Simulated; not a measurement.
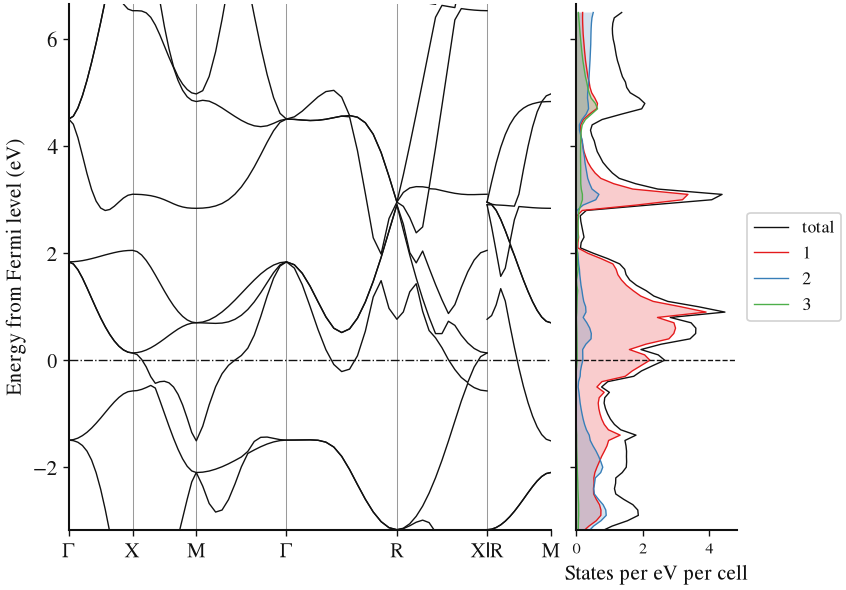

Band structure and density of states. Energies are counted from the Fermi level. The partial curves are projected on Löwdin-orthogonalised atomic shells.

The material is TiAl, space group Pm-3m (No. 221), 2 atoms in the cell.

Method: DFT PBEsol, scalar-relativistic, plane waves, PAW, no spin polarisation, 14×14×14 k mesh, 420 eV cutoff.

Question: The numbered curves are projections. Which is which? The candidates: Al 3p, Al 3s, Ti 3d.

Answer: 1 is Ti 3d; 2 is Al 3p; 3 is Al 3s.

Question: Metal, semiconductor or insulator?

Answer: A metal: 1 band crosses the Fermi level along this path.

Timing: the PBEsol single point behind this (2 atoms in its input) took 15 s of wall time on one thread of Arm Neoverse V2, with a peak memory of 0.34 GiB. The host was shared, and the program was a development build.
